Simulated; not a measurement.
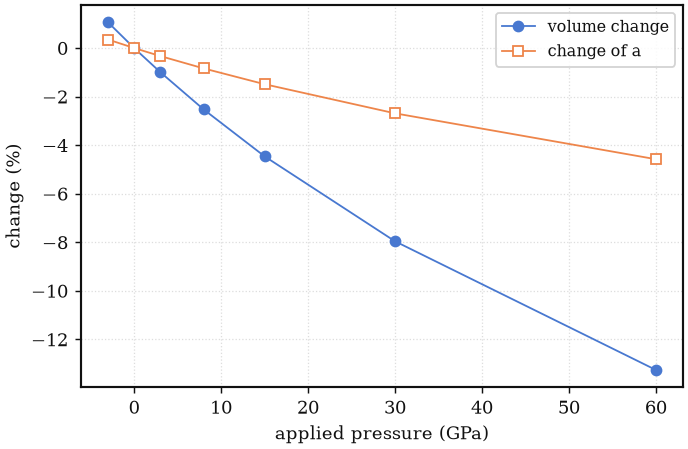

The picture above shows the volume change and change of a against applied pressure for PtRh, space group R-3m (No. 166).

Cell as given: a = 4.705 Å, b = 4.705 Å, c = 4.705 Å, α = 33.68°, β = 33.68°, γ = 33.68°; 2 atoms.

How it was computed, with an electronic-structure code: volume, enthalpy and cell of a crystal along a series of hydrostatic pressures at zero temperature, keeping its symmetry; changes are against the given cell; the k mesh follows the cell and the gap; plane waves with PAW datasets, Γ-centred k mesh. Level: PBEsol, no spin polarisation.

wave cutoff 420 eV; occupations Gaussian; k mesh at zero pressure 18×18×18; smearing width at zero pressure 0.1 eV.

The change of b equals the change of a; the change of c equals the change of a.

The numbers behind the figure:

| applied pressure (GPa) | volume change (%) | change of a (%) |
| --- | --- | --- |
| −3 | 1.06 | 0.35 |
| 0 | 0.00 | 0.00 |
| 3 | −0.99 | −0.33 |
| 8 | −2.53 | −0.84 |
| 15 | −4.46 | −1.49 |
| 30 | −7.96 | −2.69 |
| 60 | −13.26 | −4.58 |

Run times: 7 timed runs behind this (inputs of 2 atoms) needed 58 to 92 s of wall time each (median 60 s), on one thread (processor not recorded). For example: PBEsol cell relaxation, 92 s. The program was a development build.
